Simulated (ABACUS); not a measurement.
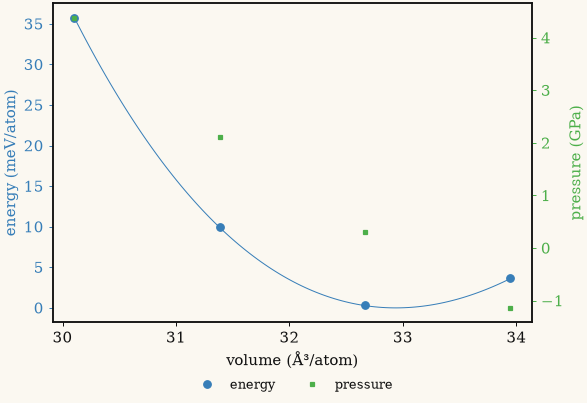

The picture above shows the energy and pressure against volume for Cd₂TeSe, space group P-4m2 (No. 115).

Structure:
```
Te Cd Se
1.0
     4.49985    0.00000    0.00000
     0.00000    4.49985    0.00000
     0.00000    0.00000    6.32643
Te Cd Se
1 2 1
Direct
  0.00000 0.00000 0.50000
  0.00000 0.50000 0.23232
  0.50000 0.00000 0.76768
  0.50000 0.50000 0.00000
```

Calculation (ABACUS 3.10.1): DFT in plane waves or numerical atomic orbitals with pseudopotentials, no spin polarisation; energies at scaled volumes of the given cell, shape and fractions fixed, counted from the fit's minimum, third-order Birch-Murnaghan fit. Level: PBE.

```tsv
setting	value
k mesh	5×5×3
occupations	Fermi–Dirac
smearing width	0.05 eV
potentials	PseudoDojo NC SR 0.4.1 PBE standard
wave cutoff	1401 eV
density cutoff	5606 eV
program settings	basis pw
```

How stiff is the solid, and where is its volume at rest?

A third-order Birch–Murnaghan fit gives V0 = 32.94 Å³/atom, B0 = 39.6 GPa and B′ = 4.7.

Read off the course of the pressure.

It falls from 4.38 GPa at volume 30.10 Å³/atom to −1.14 GPa at 33.95 Å³/atom, and changes sign near 32.9 Å³/atom.

Caveats: shape and atomic fractions are frozen while scaling, which makes layered, chain and framework solids too stiff.

The computed values:

```csv
volume (Å³/atom),energy (meV/atom),pressure (GPa)
30.10,35.73,4.38
31.39,9.90,2.11
32.67,0.28,0.31
33.95,3.61,-1.14
```

Time and hardware: 5 timed runs behind this (PBE equation of state; inputs of 4 atoms) needed 54 s to 4.5 min of wall time each (median 71 s), on 4 MPI ranks of Intel Xeon Platinum 8259CL (Skylake/Cascade Lake). Launch command: `OMP_NUM_THREADS=1 mpirun -np 4 abacus > log`. The hosts were shared, so the times are rough.
